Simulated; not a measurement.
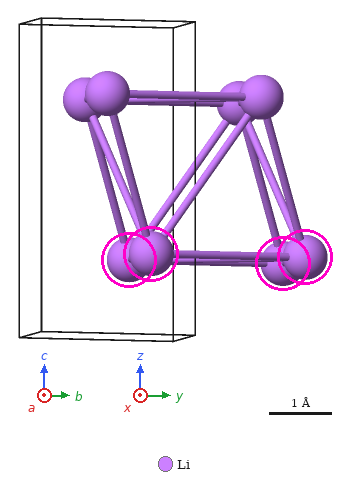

Solid Li (P6_3/mmc): Li1 (one in each cell of 2 atoms) is moved over the plane of the Cartesian directions y and z, all else fixed. The picture shows the reference cell. The ringed atoms are those of the scanned coordinate. A ball-and-stick model of the cell of the calculation, repeated 2 × 2 × 1 with one cell outlined, seen nearly along the normal of the scanned plane.

Computed with DFT r2SCAN, scalar-relativistic, plane waves, PAW. Settings: plane-wave cutoff 500 eV; k-point mesh 18 × 18 × 10; occupations gaussian; smearing width 0.15 eV; no spin polarisation. Energies (free energies at the smearing named) are counted from the cell as listed in its source, which wasn't relaxed.

Input
```yaml
crystal:
  lattice:
    - [3.1110021516, 0.0, 0.0]
    - [-1.5555010758, 2.6942068945, 0.0]
    - [0.0, 0.0, 5.093]
  atoms:
    - { symbol: Li, position: [0.3333333333, 0.6666666667, 0.25] }
    - { symbol: Li, position: [0.6666666667, 0.3333333333, 0.75] }
basis:
  ecutwfc: 500
kpoints:
  mp_grid: { grid: [18, 18, 10] }
hamiltonian:
  xc: r2scan
scf:
  occupations: { method: gaussian, width: 0.15 }
output:
  forces: true
  stress: true
  eigenvalues: true
  write_density: true
  write_potential: true
  elf: true
  volumetric_format: npy
```

Run as
```bash
dft run input.yaml --threads 1 --pin off --max-ram 2560MiB --backend cpu --events-out ev --progress --plain --runs-dir out
```

**What energies does the calculation give on a grid with rows −0.20, −0.10, 0.00, 0.10, 0.20 and columns −0.20, −0.10, 0.00, 0.10, 0.20 (displacement along y (Å); displacement along z (Å))?**

Rows: displacement along y (Å); columns: displacement along z (Å); values in meV/cell.

|  | −0.20 | −0.10 | 0.00 | 0.10 | 0.20 |
| --- | --- | --- | --- | --- | --- |
| −0.20 | 28.7 | 9.5 | 3.2 | 9.5 | 28.7 |
| −0.10 | 26.2 | 7.1 | 0.9 | 7.1 | 26.2 |
| 0.00 | 25.2 | 6.3 | 0.0 | 6.3 | 25.2 |
| 0.10 | 26.3 | 7.3 | 1.0 | 7.3 | 26.3 |
| 0.20 | 29.8 | 10.5 | 4.1 | 10.5 | 29.8 |

In pairs of (displacement along y (Å); displacement along z (Å)): the lowest computed point lies at (0.00, 0.00) (0.0 meV/cell), the highest at (0.20, −0.20), (0.20, 0.20) (29.8 meV/cell).  Over the ranges scanned the energy rises more along the second axis, the displacement along z.

As a map, interpolated between the computed points (dots):

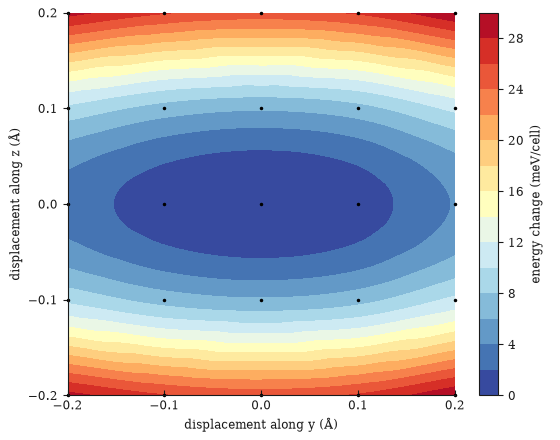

Cost: 15 of the runs behind this (r2SCAN single point; inputs of 2 atoms) took 11 to 44 s of wall time each (median 30 s), on one thread of Arm Neoverse V1. The hosts were shared, so the times are rough. The program was a development build.
